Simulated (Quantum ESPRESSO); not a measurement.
# Energy of HfC along an even scaling of the cell

System: HfC (P6₃/mmc, 4 atoms in the cell).
Method: Kohn-Sham DFT of a periodic cell, PBEsol, GBRV 1.5 PBEsol, no spin polarisation (Quantum ESPRESSO 7.5).

The 7 runs differ only in the geometry, by an even scaling of the cell at fixed fractional positions. The structure derives from a Materials Project entry.

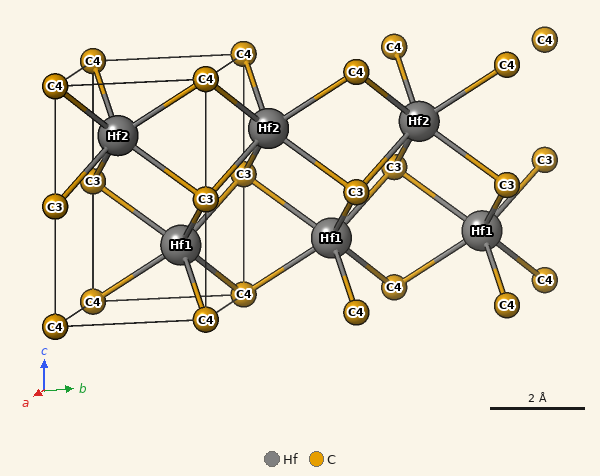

Figure 1. The structure of run 4 (ball-and-stick view of the cell of the calculation, repeated 1 × 3 × 1, seen slightly off an axis; atoms are numbered from 1 in the order of the input).

**Input file of run 4**
```
&CONTROL
  calculation = 'scf'
  prefix = 'pwscf'
  outdir = './tmp'
  pseudo_dir = './pseudo'
  tprnfor = .true.
  tstress = .true.
  disk_io = 'low'
/
&SYSTEM
  ibrav = 0
  celldm(1) = 8
  nat = 4
  ntyp = 2
  ecutwfc = 45
  ecutrho = 360
  nbnd = 24
  occupations = 'smearing'
  smearing = 'fd'
  degauss = 0.00367493
/
&ELECTRONS
  conv_thr = 8d-10
  electron_maxstep = 120
  mixing_beta = 0.5
/
ATOMIC_SPECIES
Hf   178.4900 hf_pbesol_v1.uspp.F.UPF
C     12.0110 c_pbesol_v1.2.uspp.F.UPF
CELL_PARAMETERS alat
  0.7896376639585   0.0000000000000   0.0000000000000
 -0.3948188319674   0.6838462767652   0.0000000000000
  0.0000000000000   0.0000000000000   1.2289630705945
ATOMIC_POSITIONS crystal
Hf     0.3333333333    0.6666666667    0.2500000000
Hf     0.6666666667    0.3333333333    0.7500000000
C      0.0000000000    0.0000000000    0.5000000000
C      0.0000000000    0.0000000000    0.0000000000
K_POINTS automatic
9 9 5 0 0 0
```

**File pp_density.in of run 4**
```
&INPUTPP
  prefix = 'pwscf'
  outdir = './tmp'
  filplot = 'density.dat'
  plot_num = 0
/
&PLOT
  nfile = 1
  filepp(1) = 'density.dat'
  iflag = 3
  output_format = 6
  fileout = 'density.cube'
/
```

**File pp_potential.in of run 4**
```
&INPUTPP
  prefix = 'pwscf'
  outdir = './tmp'
  filplot = 'potential.dat'
  plot_num = 11
/
&PLOT
  nfile = 1
  filepp(1) = 'potential.dat'
  iflag = 3
  output_format = 6
  fileout = 'potential.cube'
/
```

Command:
```bash
OMP_NUM_THREADS=1 mpirun -n 2 pw.x -nk 2 -in pw.in > pw.out
OMP_NUM_THREADS=1 mpirun -n 1 pp.x -in pp_density.in > pp_density.out
OMP_NUM_THREADS=1 mpirun -n 1 pp.x -in pp_potential.in > pp_potential.out
```

Lattice vectors (Å) and fractional positions of run 4:
```
   3.342866    0.000000    0.000000
  -1.671433    2.895007    0.000000
   0.000000    0.000000    5.202714
Hf  0.333333  0.666667  0.250000
Hf  0.666667  0.333333  0.750000
C   0.000000  0.000000  0.500000
C   0.000000  0.000000  0.000000
```

Run 5 has the same physical settings and fractional positions; its lattice vectors (Å) are:
```
   3.365005    0.000000    0.000000
  -1.682502    2.914180    0.000000
   0.000000    0.000000    5.237170
```

**Results, with one run withheld**

| run | volume per atom (Å³) | free energy per atom, from the lowest run given (meV) | pressure (GPa) |
| --- | --- | --- | --- |
| 1 | 11.832 | 9.59 | 8.40 |
| 2 | 12.084 | 0.50 | 2.64 |
| 3 | 12.336 | 0.00 | −2.55 |
| 4 | 12.587 | 7.29 | −7.22 |
| 5 | 12.839 | ? | ? |
| 6 | 13.091 | 42.06 | −15.22 |
| 7 | 13.343 | 68.24 | −18.63 |

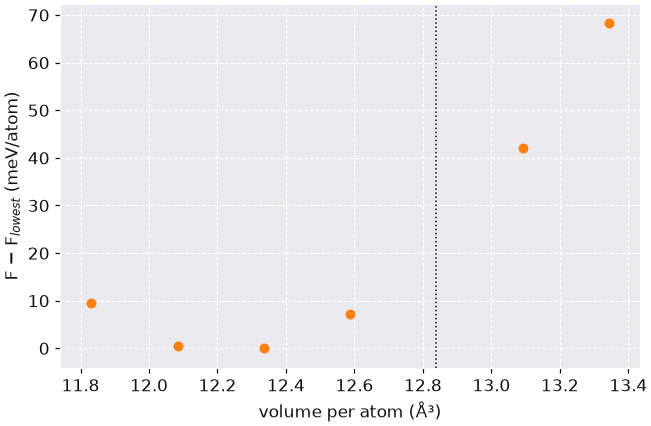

Figure 2. Free energy per atom of the runs given; the dotted line marks run 5.

What should run 5 give?

A cubic polynomial in V^(−2/3) (the Birch–Murnaghan form), fitted to the 6 runs given, misses them by at most 0.02 meV per atom. With x = V^(−2/3) − 0.18540 Å⁻², it reads F = 4.8729 − 3697.7 x + 6.0366e+05 x² + 3.0306e+05 x³ (meV per atom). At run 5 it gives 21.53 meV per atom, and the run itself gives 21.54. The slope of the fit gives a pressure −dF/dV of −11.13 GPa there, and the run prints −11.43 GPa. The two needn't agree exactly: the fit is approximate, and the printed stress carries an error of its own. The fit has its minimum at 12.223 Å³ per atom, where V d²F/dV² gives 251 GPa. Cell shape and fractional positions are held, so this is the stiffness under even scaling; the relaxed bulk modulus wasn't computed.

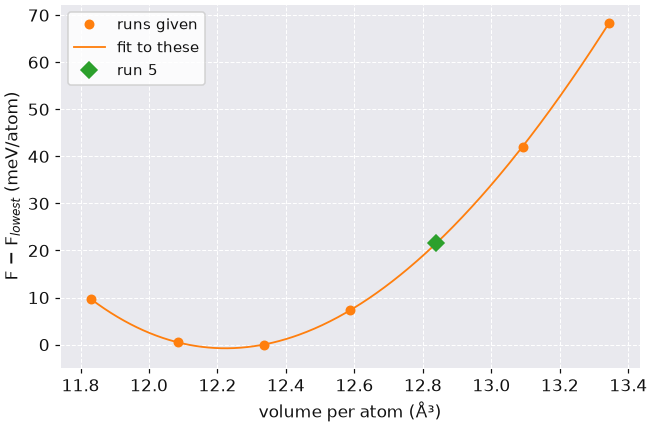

Figure 3. The fit and the withheld run.

**Some lines of the output (run 5)**
```
[...]
     total energy              =    -338.71167216 Ry
     total energy              =    -340.07825205 Ry
     total energy              =    -340.22868062 Ry
     total energy              =    -340.24565078 Ry
     total energy              =    -340.25338854 Ry
     total energy              =    -340.25447763 Ry
     total energy              =    -340.25449977 Ry
     total energy              =    -340.25450056 Ry
     total energy              =    -340.25450062 Ry
     the Fermi energy is    15.4571 ev
!    total energy              =    -340.25450062 Ry
     The total energy is F=E-TS. E is the sum of the following terms:
     Computing stress (Cartesian axis) and pressure
          total   stress  (Ry/bohr**3)                   (kbar)     P=     -114.32
```

Notes on the run: negative rho. Spin–orbit coupling is left out, which matters for Hf.

Time and hardware: 7 timed runs behind this (PBEsol single point; inputs of 4 atoms) took 18 to 21 s of wall time each (median 19 s), on 2 MPI ranks of Arm Neoverse V2. The hosts were shared with other jobs, which can slow a run.
